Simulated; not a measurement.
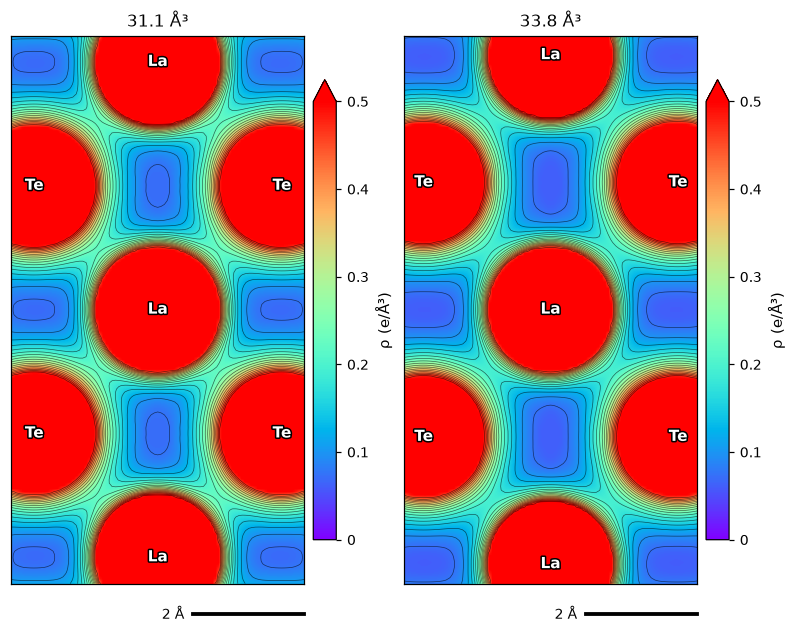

LaTe. The valence electron density of cells scaled evenly to different volumes (given per atom above each panel), on the (110) plane of each (indices in the axes of the cell below), at one length scale and on one colour scale.

Computed without spin polarisation.

Theory: DFT, PBE, PAW with the program's default frozen-core files, scalar-relativistic.

In a PAW calculation such maps are meaningful between the atoms, not at the nuclei.

The largest cell:

```
La Te
1.0
     0.00000    3.23227    3.23227
     3.23227    0.00000    3.23227
     3.23227    3.23227    0.00000
La Te
1 1
Direct
  0.00000 0.00000 0.00000
  0.50000 0.50000 0.50000
```

| volume (Å³/atom) | La–Te contact in the plane (Å) | ρ at its midpoint (e/Å³) | pressure (GPa) | 
| --- | --- | --- | --- |
| 31.14 | 3.146 | 0.224 | 6.2 | 
| 33.11 | 3.211 | ? | ? | 
| 33.77 | 3.232 | 0.197 | 0.6 | 

> Estimate the missing row, and compare with the calculation.

Over the known rows ln ρ falls by 1.49 per Å of La–Te distance (the line through the two), which gives 0.203 e/Å³ at 3.211 Å; the calculation gives 0.203 e/Å³. For the pressure, a straight line in volume between the neighbouring rows gives 2.0 GPa; the calculation gives 1.8.

Timing: 3 timed runs behind this (inputs of 2 atoms) needed 7.7 to 17 s of wall time each, on one thread (processor not recorded). Launch command: `dft run input.yaml --threads 1 --pin off --max-ram 2048MiB --backend cpu --events-out ev --progress --plain --runs-dir out`. The program was a development build.
